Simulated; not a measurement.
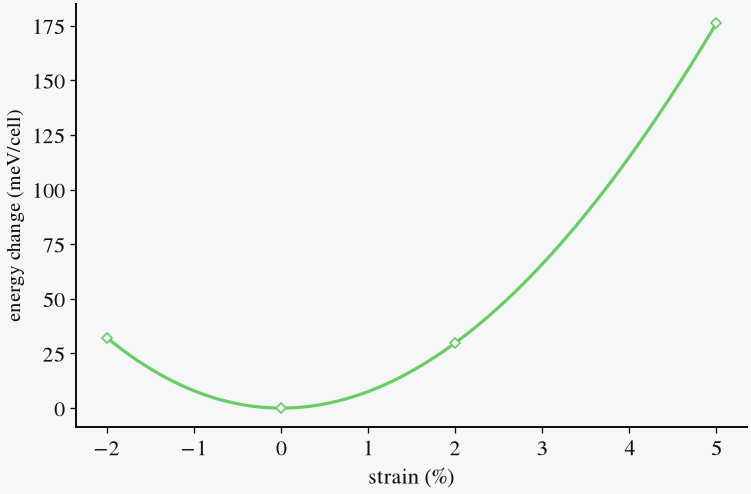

The figure shows the energy change against strain for HfS₃ (a slab or sheet, periodic in two directions).

Structure:
```
CELL_PARAMETERS angstrom
3.58130 0.00000 0.00000
0.00000 5.06960 0.00000
0.00000 0.00000 37.79790
ATOMIC_POSITIONS crystal
S 0.25000 0.63037 0.42228
S 0.25000 0.21636 0.42228
Hf 0.75000 0.42337 0.46345
S 0.75000 0.92337 0.48728
S 0.25000 0.42338 0.51272
Hf 0.25000 0.92338 0.53655
S 0.75000 0.13039 0.57772
S 0.75000 0.71638 0.57772
```

Method: a free-standing sheet under strain in its plane, atoms relaxed at each strain, energy counts from the given unstrained cell, the sheet is isolated along c, plane waves with PAW datasets, Γ-centred k mesh. Level: PBE with D3(BJ), no spin polarisation.

```
       setting     value
   wave cutoff    420 eV
        k mesh     8×6×1
   occupations  Gaussian
smearing width   0.02 eV
      boundary  isolated
   strain kind   along x
```

Is the given structure stable along this path?

Answer. Yes: the energy rises on both sides of the starting structure, which is therefore a minimum along this path.

Wall times with 8 atoms in the input: PBE+D3(BJ) relaxation (3 runs), 2.1 to 2.7 min each; PBE+D3(BJ) cell relaxation, 3 min. They ran on 2 threads of Intel Xeon Platinum 8488C (Sapphire Rapids). Each time covers all that its run computed. The hosts were shared, and the program was a development build.
